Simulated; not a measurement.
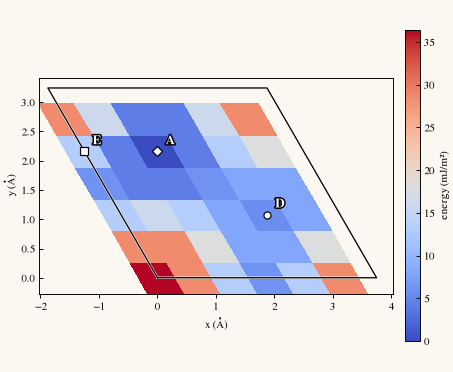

A bilayer of two SnSeS sheets (1T type) (6 atoms in the cell). The upper layer of a bilayer is slid over the lower one; relaxed at each slide: nothing; the origin of the map has Se4 above S3; the distance between the facing planes is held at 3.72 Å. Places are given modulo a cell vector. The map is drawn in real space over the plane of the slide. The grid has 6 × 6 points; 10 points were computed and 26 follow by symmetry. Energies: mJ/m², counted from the lowest grid point. At a held distance the lowest stacking need not be the one that binds best once the distance relaxes. Theory: DFT PBE+D3(BJ), scalar-relativistic, plane waves, PAW. Settings: cutoff 420 eV, k-mesh 9×9×1, gaussian smearing 0.05 eV, no spin polarisation.

In the figure: one coloured cell a grid point, the outline of one cell of the plane, lettered points.

Q: Is E the lowest point of the computed grid?

A: No. E lies 13.3 mJ/m² above the lowest grid point, which is at (2/6, 4/6) of the cell vectors.

Q: What kind of point is each of A, D, E: minimum, saddle, maximum or slope?

A: A: minimum; D: minimum; E: on a slope. (In these two coordinates alone; a stationary point may lie a little off the grid point.)

Cost: the run behind this (6 atoms in its input) needed 3.1 min on 4 threads of Arm Neoverse N1. Launch command: `dft run input.yaml --threads 4 --pin off --max-ram 12288MiB --backend cpu --events-out ev --progress --plain --runs-dir out`. The host was shared, so the time is rough. The program was a development build.
